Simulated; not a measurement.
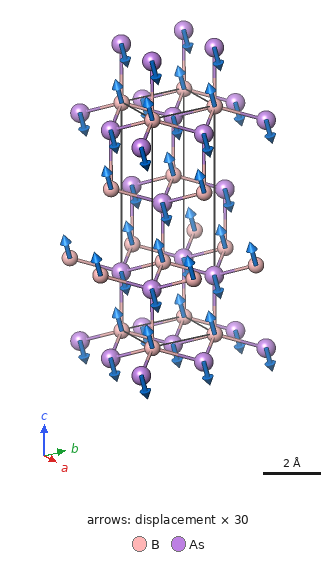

This is a relaxation of solid BAs (set up in P1). The starting structure is drawn; blue arrows show the displacements, 30 times their true length.

A ball-and-stick model of the larger cell on standard axes (3 times the calculation's cell), seen slightly off an axis.

Case: all atoms moved at random, sigma 0.02 Å for each component; relaxed back.

Theory: DFT r2SCAN, scalar-relativistic, plane waves, PAW. Set-up: plane-wave cutoff 500 eV; k-point mesh 10 × 10 × 10; occupations gaussian; smearing width 0.05 eV; no spin polarisation; cell and atoms relaxed; force threshold 0.01 eV/Å; at most 80 steps.

**Describe the change and its energy.**

After 3 accepted moves (4 points after the start) the energy has fallen by 17.0 meV per atom. The largest force component goes from 0.82 to 0.00032 eV/Å. Pressure: 0.26 GPa at the start and 0.01 GPa at the end. The SCF was repeated once at an unchanged geometry on a basis and grid sized afresh for the cell, which shifted the energy by less than 0.05 meV per atom at most. The largest moves, 0.032 Å, are those of B and As atoms. By element the largest moves are As 0.032 Å, B 0.032 Å. The cell stays as it was. Among the contacts that change: As–B 2.133 → 2.071 Å, As–B 2.033 → 2.072 Å, As–B 2.053 → 2.071 Å. Bond angles that change, for instance: As–B–As 111.7° → 109.5°, B–As–B 111.7° → 109.5°, As–B–As 107.2° → 109.5°. Within 0.06 Å the space group is R3m at the start and F-43m at the end; at a tighter tolerance it can be lower.

The r2SCAN cell relaxation behind this (2 atoms in its input) took 6.6 min of wall time on one thread of Intel Xeon at 2.5 GHz (Skylake/Cascade Lake), with a peak memory of 0.67 GiB. Launch command: `dft run input.yaml --threads 1 --pin off --max-ram 2560MiB --backend cpu --events-out ev --progress --plain --runs-dir out`. The host was shared, so the time is rough. The program was a development build.
